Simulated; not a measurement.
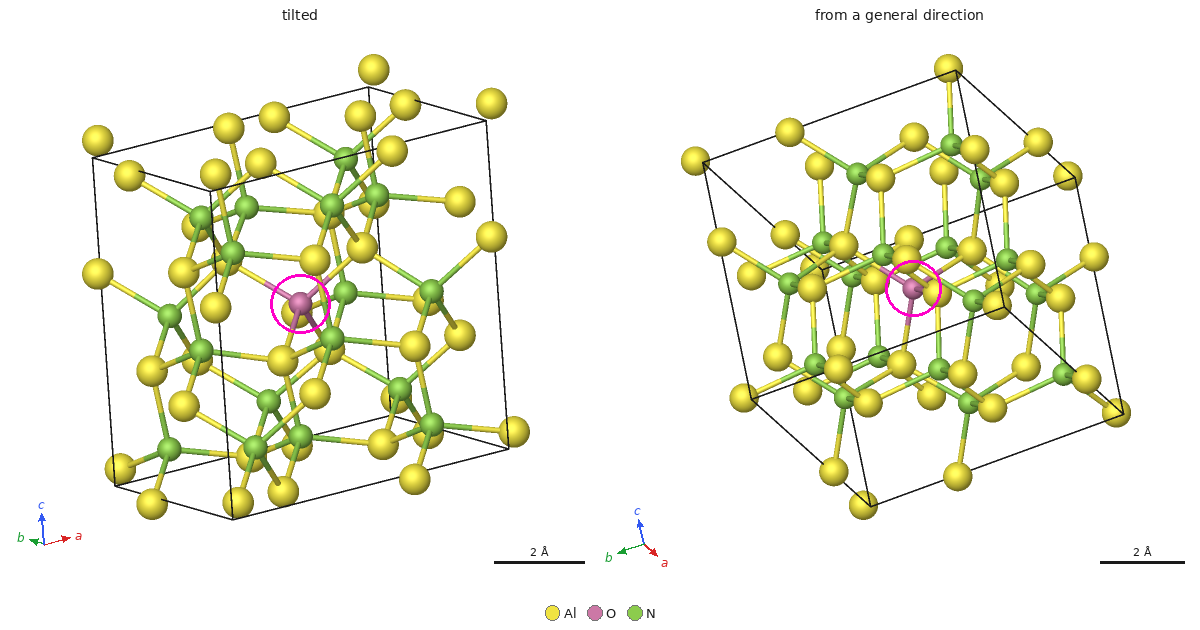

View slightly off an axis and from a general direction, drawn as a ball-and-stick model. The outline marks the supercell. The host is AlN, in a cell of 36 sites, and the cell carries a charge of +1. A ring marks the defect's site.

**Which defect is modelled here, and what are its neighbours?**

Oxygen on a nitrogen site (a substitutional impurity). It is bonded to four Al in a tetrahedral arrangement at about 2.0 Å.

The atoms were relaxed in the host's cell with the program, DFT PBE, scalar-relativistic, plane waves, PAW.

The PBE relaxation behind this (36 atoms in its input) took 12 s (wall time) on 8 threads of Arm Neoverse V2, with a peak memory of 0.75 GiB. The machine was shared, and the program was a development build.
